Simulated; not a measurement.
# EuMg$_{2}$Bi$_{2}$: geometry relaxation (part 2 of 2)

EuMg$_{2}$Bi$_{2}$ (P-3m1, 5 atoms in the cell); DFT PBEsol, scalar-relativistic, plane waves, PAW, spin-polarised; cutoff 420 eV, 9×9×4 k-mesh, Gaussian smearing of 0.05 eV, collinear spins. The structure derives from an entry of the Crystallography Open Database.

Geometry of the input (Å; fractional positions):
```
4.7875  0.0000  0.0000
-2.3937  4.1461  0.0000
0.0000  0.0000  7.8625
Eu 0.0000  0.0000  0.0000
Mg 0.6667  0.3333  0.6276
Mg 0.3333  0.6667  0.3724
Bi 0.6667  0.3333  0.2499
Bi 0.3333  0.6667  0.7501
```

Output, continued
```
SCF iter   1: F=—  HF=-36975.484054 eV  |F-HF|=—  |Δ(HF+E_count)|=         —  Δρ=2.36e-5 (↑2.36e-5 ↓2.15e-5)  dr2=5.49e-7  dr2_m=2.49e-7  M=7.000 μB ∫|m|=7.177 μB  β_m=0.30  ethr=5.15e-7  ⟨swp⟩=3.5  Hψ=27269  notcnv=0
eigensolver tolerance schedule: the retry pair's looser diagonalisation over-reported the residual by 628.04 of it (diagonalisation noise at 0.12 of the residual, at the tolerance the schedule requests for it); recorded, not acted on — ethr = c·dr2/N_el stays at c = 1.0e-1
spin=Collinear: Kerker preconditioning applied to the charge; magnetization (m = ρ↑ − ρ↓) channel mixes plain (no charge-response kernel on spin).
SCF iter   2: F=—  HF=-36975.484053 eV  |F-HF|=—  |Δ(HF+E_count)|=   1.02e-6  Δρ=3.48e-5 (↑3.48e-5 ↓1.55e-5)  dr2=1.59e-6  dr2_m=4.62e-7  M=7.000 μB ∫|m|=7.177 μB  β_m=0.62  ethr=8.19e-10  ⟨swp⟩=3.1  Hψ=7718  notcnv=0
SCF iter   3: F=—  HF=-36975.484053 eV  |F-HF|=—  |Δ(HF+E_count)|=   1.96e-7  Δρ=6.60e-6 (↑5.89e-6 ↓6.60e-6)  dr2=3.00e-8  dr2_m=1.56e-8  M=7.000 μB ∫|m|=7.177 μB  β_m=0.69  ethr=8.19e-10  ⟨swp⟩=2.0  Hψ=5718  notcnv=0
SCF iter   4: F=—  HF=-36975.484053 eV  |F-HF|=—  |Δ(HF+E_count)|=   7.52e-8  Δρ=4.08e-6 (↑4.08e-6 ↓1.29e-6)  dr2=9.45e-9  dr2_m=8.69e-9  M=7.000 μB ∫|m|=7.177 μB  β_m=0.85  ethr=4.48e-11  ⟨swp⟩=2.0  Hψ=6074  notcnv=0
SCF iter   5: F=—  HF=-36975.484053 eV  |F-HF|=—  |Δ(HF+E_count)|=   9.72e-9  Δρ=1.94e-6 (↑1.94e-6 ↓3.91e-7)  dr2=5.09e-9  dr2_m=1.26e-9  M=7.000 μB ∫|m|=7.177 μB  β_m=0.92  ethr=1.41e-11  ⟨swp⟩=2.0  Hψ=5721  notcnv=0
SCF iter   6: F=—  HF=-36975.484053 eV  |F-HF|=—  |Δ(HF+E_count)|=  7.28e-12  Δρ=1.17e-7 (↑1.17e-7 ↓1.17e-7)  dr2=1.58e-10  dr2_m=5.65e-12  M=7.000 μB ∫|m|=7.177 μB  β_m=0.96  ethr=7.60e-12  ⟨swp⟩=2.0  Hψ=4787  notcnv=0
SCF iter   7: F=—  HF=-36975.484053 eV  |F-HF|=—  |Δ(HF+E_count)|=  4.37e-10  Δρ=6.45e-8 (↑6.45e-8 ↓3.89e-8)  dr2=5.25e-11  dr2_m=1.20e-12  M=7.000 μB ∫|m|=7.177 μB  β_m=0.98  ethr=1.00e-12  ⟨swp⟩=5.1  Hψ=13551  notcnv=0
SCF iter   8: F=-36975.484053 eV  HF=-36975.484053 eV  |F-HF|=2.91e-11  |Δ(HF+E_count)|=    0.00e0  Δρ=6.38e-8 (↑6.38e-8 ↓1.88e-8)  dr2=1.30e-11  dr2_m=1.38e-12  M=7.000 μB ∫|m|=7.177 μB  ethr=1.00e-12  ⟨swp⟩=4.0  Hψ=11394  notcnv=0
SCF 5 converged in 8 iterations: F = -36975.484053 eV  dr2 = 1.30e-11
relax step   5: F+E_penalty+E_count = -36975.48405330 eV  Δ(F+E_penalty+E_count) = +1.027e-3 eV  max|allowed force component| = 5.782e-4 eV/Å  Δτ_max = 0.0000 Å  P = +0.004 GPa  Ω = 151.195 Å³  stress off target by 5.18e-3 GPa  SCF on the basis re-selected at this cell (its energy is not comparable with the rows above)  (8 SCF iters)
```

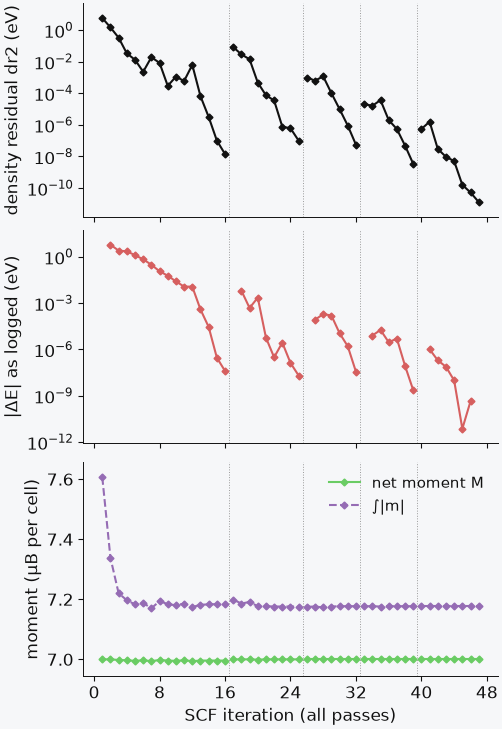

*Convergence of the self-consistent field: density residual dr2, size of the energy change and magnetic moment against the SCF iteration. The dotted lines part the SCF passes of the relaxation: geometry steps, rejected trials and re-solves on a re-selected basis.*

The 5 passes take 7 to 16 iterations each, 47 in all. The net moment stays at 7.0 μB per cell.

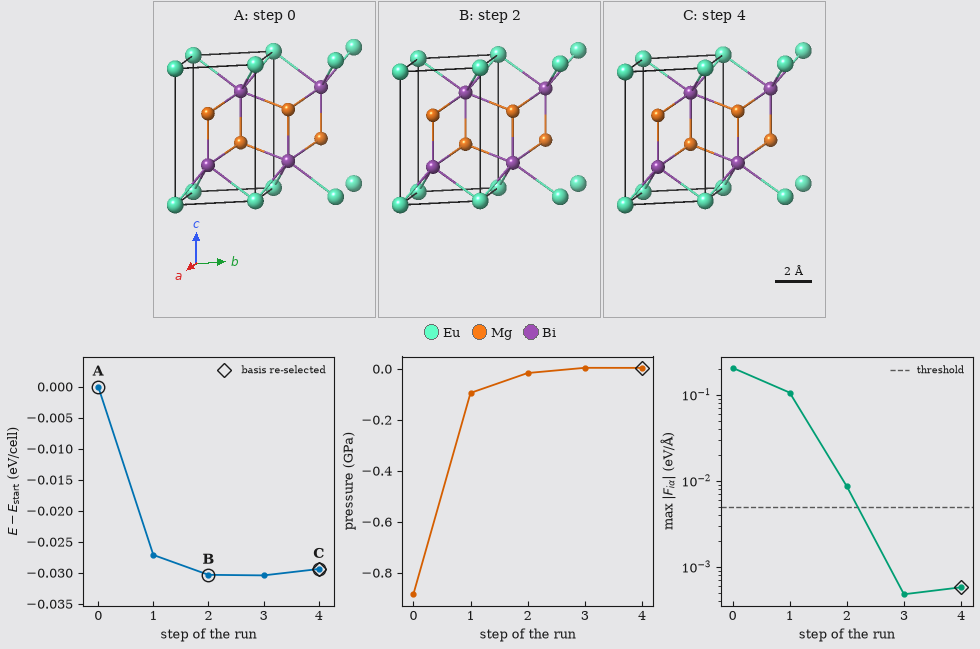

*Frames of the relaxation (ball-and-stick view of the cell of the calculation, repeated 1 × 2 × 1, seen slightly off an axis) above the curves, on which the letters mark them (the first geometry is step 0 here and step 1 in the log).*

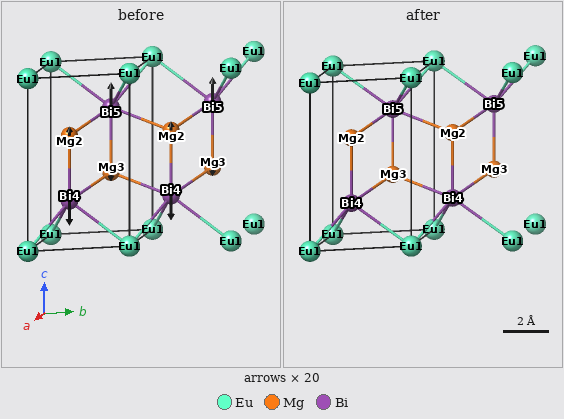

*Before (left) and after (right) the relaxation, at one scale (ball-and-stick view of the cell of the calculation, repeated 1 × 2 × 1, seen slightly off an axis). The black arrows give the displacements (without the part carried along by the change of the cell), magnified 20 times.*

The largest moves relative to the cell, 0.057 Å, are those of Bi4 and Bi5. Largest moves by element: Bi 0.057 Å, Mg 0.021 Å. Eu stays in place. The drawn cell changes as follows: a = b 4.787 → 4.772 Å (−0.3 %), c 7.863 → 7.666 Å (−2.5 %); the volume changes by −3.1 %. Among the contacts that change: Eu1–Bi4 3.391 → 3.324 Å, Mg2–Bi5 2.927 → 2.923 Å. The space group stays P-3m1 (No. 164). After 3 geometry steps the energy has fallen by 30.4 meV per cell of the calculation. The largest force component goes from 0.2 to 0.00058 eV/Å. The pressure goes from −0.88 to 0.00 GPa. A last SCF at the same geometry on a re-selected plane-wave basis shifts the energy by +1.0 meV per cell of the calculation. (Atoms are counted from 1 in the order of the input.)

```
basis re-selected at this cell: Δ(F+E_penalty+E_count) = +1.027e-3 eV, ΔP = -0.000 GPa vs the last step (what re-selecting the basis moved, of the pressure what is left beyond the Pulay correction that the steps carried, after the strain that the cell walked since its last selection, with what the two solves' SCF thresholds leave and, on support functions, any second-order correction that the steps lacked; it is no measure of the basis error at this ecutwfc). This SCF's stress stands 5.18e-3 GPa from its target on what of the cell is left free (relax.cell.stress_tol is 5.00e-2 GPa) and its largest allowed force component is 5.78e-4 eV/Å (relax.f_tol is 5.00e-3 eV/Å): within both
SCF converged after 8 iterations
Magnetization: 6.9999 μB (37.0000 up, 30.0000 down)
Absolute magnetization: 7.1781 μB (∫|ρ↑−ρ↓|, with the PAW one-centre terms)
Spin contamination: 0.0190 ħ² per cell (⟨S²⟩ above its minimum at these occupations)
Per-site moments (μB) at R_I (Å): [(6.865799436246183, 1.3710388516883922), (-0.003692210264930788, 1.2055729928490482), (-0.0036922102649306465, 1.2055729928490482), (-0.020951643059609563, 1.2055729928490482), (-0.020951643059609094, 1.2055729928490482)]
Free energy (F): -36975.484053 eV
Harris-Foulkes:  -36975.484053 eV  (|F-HF|=2.91e-11)
Internal energy: -36975.482880 eV  (E = F + TS)
E sigma→0 (E₀):  -36975.483467 eV
Entropy (-TS):   -0.001173 eV (-0.235 meV/atom)
Fermi energy:    9.059221 eV
--- Per-component energies (eV) ---
  E_band       = -943.347390
  E_kinetic    = 1112.643174
  E_local      = -8599.789611  (includes V_loc(G=0)·N_el)
  E_nonlocal   = 1789.106726
  E_hartree    = 3087.244595
  E_xc         = -532.609292
  E_vxc        = -564.060865  (∫ρ·V_xc dr)
  E_paw        = -27872.081156  (= ΣΔE_a)
  E_vpaw       = -855.734918  (= ΣTr[D̂ρ^β])
  E_aug_tail   = -0.000936  (compensation charges beyond the density's cutoff)
  E_ewald      = -5960.880440
  E_core_change = 0.884060  (= ΣΔE_core)
  E_smearing   = -0.001173  (= −TS)
  E_closure    = -0.000000  (closes the sum)
  Σ components = -36975.484053   (vs F -36975.484053, Δ=0.00e0)
--- Forces (eV/Å), atoms counted from 1 ---
  atom   1  Eu     0.00000000    -0.00000000     0.00000000
  atom   2  Mg    -0.00000000     0.00000000     0.00050039
  atom   3  Mg     0.00000000    -0.00000000    -0.00050039
  atom   4  Bi     0.00000000     0.00000000    -0.00057821
  atom   5  Bi     0.00000000    -0.00000000     0.00057821
  max |Σ_I F_I| component: 1.08e-19 eV/Å
--- Stress (GPa, compression-positive) ---
        0.005178       0.000000       0.000000
        0.000000       0.005178       0.000000
        0.000000       0.000000       0.001338
  P = ⅓ Tr σ = 0.0039 GPa (0.039 kbar)
--- Band table (eV; the first three rows and the last of 86) ---
  k-point 0 ↑: bands = ["-67.3812", "-67.3807", "-34.3250", "-34.3250", "-34.3217", "-34.3217", "-34.3210", "-34.3177", "-32.4430", "-13.4483", "-13.4483", "-13.4339", "-13.4339", "-13.4125", "-13.4109", "-13.3933", "-13.3933", "-13.3892", "-13.3892", "-11.2959", "-11.2193", "-11.2193", "-2.5729", "-1.8057", "4.2196", "7.0453", "7.0453", "8.0958", "8.0958", "8.1251", "8.7162", "8.7783", "8.7783", "8.8209", "8.9742", "9.1730", "9.1730", "9.2097", "9.5560", "10.2925", "10.4831", "10.4831", "11.3278", "11.3278", "12.2582"]
  k-point 1 ↑: bands = ["-67.3812", "-67.3807", "-34.3250", "-34.3250", "-34.3217", "-34.3217", "-34.3210", "-34.3177", "-32.4430", "-13.4494", "-13.4494", "-13.4328", "-13.4328", "-13.4126", "-13.4108", "-13.3933", "-13.3933", "-13.3892", "-13.3892", "-11.2961", "-11.2193", "-11.2193", "-2.4773", "-1.9387", "4.5782", "7.0567", "7.1427", "7.1427", "7.9496", "7.9496", "8.6920", "8.7800", "8.7800", "8.8209", "8.8255", "9.0648", "9.0648", "9.4316", "10.0246", "10.4092", "10.4092", "11.0750", "11.7363", "11.7363", "12.6430"]
  k-point 2 ↑: bands = ["-67.3812", "-67.3807", "-34.3250", "-34.3250", "-34.3217", "-34.3217", "-34.3210", "-34.3177", "-32.4430", "-13.4504", "-13.4504", "-13.4318", "-13.4318", "-13.4127", "-13.4106", "-13.3932", "-13.3932", "-13.3892", "-13.3892", "-11.2963", "-11.2193", "-11.2193", "-2.2432", "-2.2090", "5.2870", "5.9654", "7.2970", "7.2970", "7.7408", "7.7408", "8.7154", "8.7817", "8.7817", "8.8209", "8.8323", "8.9922", "8.9922", "9.3406", "10.2855", "10.3290", "10.3290", "11.9761", "12.6531", "12.6531", "12.6868"]
  k-point 42 ↓: bands = ["-67.3817", "-67.3817", "-34.3268", "-34.3256", "-34.3256", "-34.3226", "-34.3188", "-34.3188", "-29.3605", "-13.4433", "-13.4411", "-13.4411", "-13.4339", "-13.4126", "-13.4126", "-13.3969", "-13.3967", "-13.3967", "-13.3952", "-9.0066", "-9.0066", "-8.9697", "-1.7656", "-1.7656", "4.7887", "4.7887", "5.8596", "5.8930", "7.1843", "7.1843", "10.3569", "10.3569", "11.6819", "11.7598", "12.6639", "12.6639", "12.9262", "12.9262", "13.4132", "13.4353", "13.4491", "13.4491", "13.4604", "13.7461", "13.7461"]
--- Relaxed structure (4 steps of the walk, 4 accepted, 1 SCFs on fresh bases) ---
  F+E_penalty+E_count = -36975.48405330 eV   max|allowed force component| = 5.782e-4 eV/Å   (the final SCF, on the basis selected at the relaxed cell)
  cell:  # Å, volume = 151.1945 Å³
    - [4.772170647693396, -3.653448586643211e-33, -2.7400864399824082e-33]
    - [-2.386085323846698, 4.13282101209692, 1.3411381082973077e-34]
    - [-5.62512605628685e-33, 6.656399166606105e-33, 7.666082923797176]
  atoms:
    - { symbol: Eu, position: [6.511832298120135e-34, 4.025847738121976e-34, 1.3237894684034454e-19] }
    - { symbol: Mg, position: [0.6666666666666665, 0.33333333333333326, 0.6303316725040179] }
    - { symbol: Mg, position: [0.33333333333333326, 0.6666666666666665, 0.36966832749598205] }
    - { symbol: Bi, position: [0.6666666666666665, 0.33333333333333326, 0.2425002168127483] }
    - { symbol: Bi, position: [0.33333333333333326, 0.6666666666666665, 0.7574997831872516] }
--- Löwdin populations: 5 sites ---
  site symbol       q [e]    m [muB]
     0     Eu     16.9713     7.0839
     1     Mg      8.6908     0.0007
     2     Mg      8.6908     0.0007
     3     Bi     16.1361    -0.0533
     4     Bi     16.1361    -0.0533
  spilling = 0.005596 (of n_electrons = 67.000000)
--- Occupation matrices: 1 shell (Löwdin-built; ε = 2.00e-2, provisional) ---
  Eu0 f_4F: site group D3d (-3m)
  Eu0 f_4F up     Tr n = 6.9072  λ = 0.977 0.977 0.983 0.990 0.992 0.994 0.994  [7× z3 0.14 Eu(0.57)]
  Eu0 f_4F dn     Tr n = 0.0243  λ = 0.000 0.003 0.003 0.003 0.005 0.005 0.005  [7× z3 0.14 Eu(0.57)]
  Tr n, λ and their labels are of the run-group-symmetrised matrices; stabiliser: 12 of 24 elements of G0×{1,Θ} (closed), max defect 5.6e-15 at τ = 4.2e-3
```

File populations.tsv
```
# site	symbol	l	j	q_up	q_dn
# orbitals = lowdin
# n_electrons = 67.000000
# spilling = 0.005596
# projection_atom_Eu: [Kr 4d10] 4f7 5s2 5p6 5d0 6s2
0	Eu	0_5S	-	0.986060	0.989425
0	Eu	0_6S	-	0.235955	0.206228
0	Eu	1_5P	-	2.994870	2.990854
0	Eu	2_5D	-	0.903532	0.732916
0	Eu	3_4F	-	6.907172	0.024302
1	Mg	0_2S	-	0.998130	0.998095
1	Mg	0_3S	-	0.347662	0.346984
1	Mg	1_2P	-	2.999948	2.999950
2	Mg	0_2S	-	0.998130	0.998095
2	Mg	0_3S	-	0.347662	0.346984
2	Mg	1_2P	-	2.999948	2.999950
3	Bi	0_6S	-	0.869066	0.870006
3	Bi	1_6P	-	2.176259	2.228976
3	Bi	2_5D	-	4.996058	4.995729
4	Bi	0_6S	-	0.869066	0.870006
4	Bi	1_6P	-	2.176259	2.228976
4	Bi	2_5D	-	4.996058	4.995729
```

Trajectory as extended XYZ (Å, eV, eV/Å), 5 frames, from step=1 to step=5
```
5
Lattice="4.7875 0.0000 0.0000 -2.3937 4.1461 0.0000 0.0000 0.0000 7.8625" Properties=species:S:1:pos:R:3:forces:R:3 step=1 energy=-36975.45468 pressure_GPa=-0.88
Eu    0.0000    0.0000    0.0000    0.0000   0.0000   0.0000
Mg    2.3937    1.3820    4.9345    0.0000   0.0000   0.0415
Mg    0.0000    2.7640    2.9280    0.0000   0.0000  -0.0415
Bi    2.3937    1.3820    1.9650    0.0000   0.0000  -0.2049
Bi    0.0000    2.7640    5.8975    0.0000   0.0000   0.2049
5
Lattice="4.7602 0.0000 0.0000 -2.3801 4.1225 0.0000 0.0000 0.0000 7.7181" Properties=species:S:1:pos:R:3:forces:R:3 step=2 energy=-36975.48179 pressure_GPa=-0.09
Eu    0.0000    0.0000    0.0000    0.0000   0.0000   0.0000
Mg    2.3801    1.3742    4.8526    0.0000   0.0000   0.0030
Mg    0.0000    2.7483    2.8655    0.0000   0.0000  -0.0030
Bi    2.3801    1.3742    1.8568    0.0000   0.0000   0.1056
Bi    0.0000    2.7483    5.8612    0.0000   0.0000  -0.1056
5
Lattice="4.7699 0.0000 0.0000 -2.3850 4.1309 0.0000 0.0000 0.0000 7.6776" Properties=species:S:1:pos:R:3:forces:R:3 step=3 energy=-36975.48499 pressure_GPa=-0.02
Eu    0.0000    0.0000    0.0000    0.0000   0.0000   0.0000
Mg    2.3850    1.3770    4.8370    0.0000   0.0000   0.0019
Mg    0.0000    2.7539    2.8406    0.0000   0.0000  -0.0019
Bi    2.3850    1.3770    1.8612    0.0000   0.0000   0.0086
Bi    0.0000    2.7539    5.8164    0.0000   0.0000  -0.0086
5
Lattice="4.7722 0.0000 0.0000 -2.3861 4.1328 0.0000 0.0000 0.0000 7.6661" Properties=species:S:1:pos:R:3:forces:R:3 step=4 energy=-36975.48508 pressure_GPa=0.00
Eu    0.0000    0.0000    0.0000    0.0000   0.0000   0.0000
Mg    2.3861    1.3776    4.8322    0.0000   0.0000   0.0004
Mg    0.0000    2.7552    2.8339    0.0000   0.0000  -0.0004
Bi    2.3861    1.3776    1.8590    0.0000   0.0000  -0.0005
Bi    0.0000    2.7552    5.8071    0.0000   0.0000   0.0005
5
Lattice="4.7722 0.0000 0.0000 -2.3861 4.1328 0.0000 0.0000 0.0000 7.6661" Properties=species:S:1:pos:R:3:forces:R:3 step=5 energy=-36975.48405 pressure_GPa=0.00
Eu    0.0000    0.0000    0.0000    0.0000   0.0000   0.0000
Mg    2.3861    1.3776    4.8322    0.0000   0.0000   0.0005
Mg    0.0000    2.7552    2.8339    0.0000   0.0000  -0.0005
Bi    2.3861    1.3776    1.8590    0.0000   0.0000  -0.0006
Bi    0.0000    2.7552    5.8071    0.0000   0.0000   0.0006
```

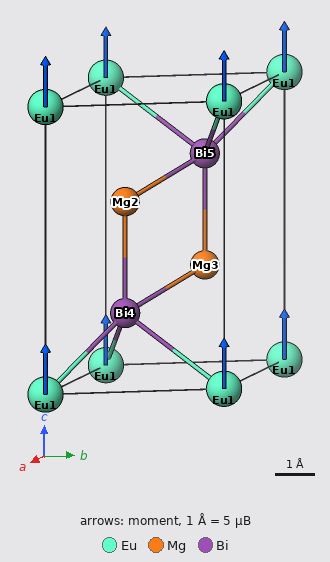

*Magnetic moments of the sites as blue arrows (ball-and-stick view of the cell of the calculation, seen slightly off an axis; atoms are numbered from 1 in the order of the input); small moments hardly show. The run is collinear, so the axis drawn is arbitrary.*

Site moments: Eu1 (6.87 μB). They are counted near the atoms and needn't add up to the moment of the cell.

Key numbers

| quantity | value |
| --- | --- |
| outcome | converged |
| space group (tolerance 0.01 Å) | P-3m1 (164) |
| electrons treated | 67 |
| free energy | −36975.4841 eV |
| Fermi energy | 9.059 eV |
| gap on the k-point mesh | none (metallic) |
| net moment of the cell | 7.00 μB |
| integrated absolute moment | 7.18 μB |
| pressure | 0.00 GPa |
| final volume | 151.19 Å³ |
| largest force (length of the vector) at the end | 0.001 eV/Å |
| final cell | a = 4.772 Å, b = 4.772 Å, c = 7.666 Å, α = 90.00°, β = 90.00°, γ = 120.00° |
| wall time | 26 s (CPU time 3.2 min) |
| peak memory | 0.94 GiB |

The electronic state found may not be the lowest one. Spin–orbit coupling is left out, which matters for Bi.

Hardware used: 8 threads of Arm Neoverse V2. The host was shared, and the program was a development build.
